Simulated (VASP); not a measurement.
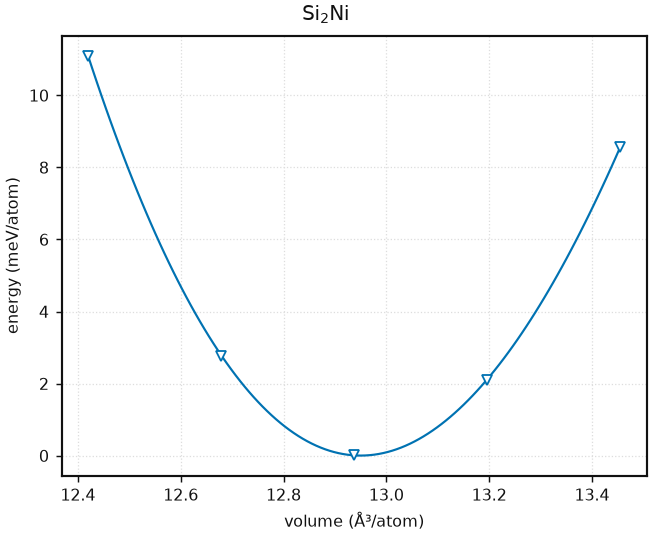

Plotted: energy against volume for Si₂Ni, space group Fm-3m (No. 225).

Starting cell:
```yaml
crystal:
  lattice:
    - [0.00000, 2.68728, 2.68728]
    - [2.68728, 0.00000, 2.68728]
    - [2.68728, 2.68728, 0.00000]
  atoms:
    - { symbol: Ni, position: [0.00000, 0.00000, 0.00000] }
    - { symbol: Si, position: [0.75000, 0.75000, 0.75000] }
    - { symbol: Si, position: [0.25000, 0.25000, 0.25000] }
```

How it was computed, with VASP 6.6.1: plane-wave DFT, collinear spins; energies at scaled volumes of the given cell, shape and fractions fixed, counted from the fit's minimum, third-order Birch-Murnaghan fit. Level: PBE with D3(BJ), collinear spin.

- k mesh: 8×8×8
- occupations: Fermi–Dirac
- smearing width: 0.05 eV
- potentials: VASP PAW PBE potentials, recommended
- wave cutoff: 520 eV

From this curve and the settings, what does the calculation give for the pressure at the same points?

The pressure falls from 6.96 GPa at volume 12.42 Å³/atom to −5.36 GPa at 13.45 Å³/atom, and changes sign near 12.94 Å³/atom.

| volume (Å³/atom) | pressure (GPa) |
| --- | --- |
| 12.42 | 6.96 |
| 12.68 | 3.24 |
| 12.94 | 0.04 |
| 13.20 | −2.81 |
| 13.45 | −5.36 |

Cost: 6 timed runs behind this (PBE+D3(BJ) equation of state; inputs of 3 atoms) took 17 to 89 s of wall time each (median 17 s), on one MPI rank of Intel Xeon 6975P-C (Granite Rapids). Launch command: `mpirun -np 1 vasp_std > vasp.out`. The hosts were shared with other jobs, which can slow a run.
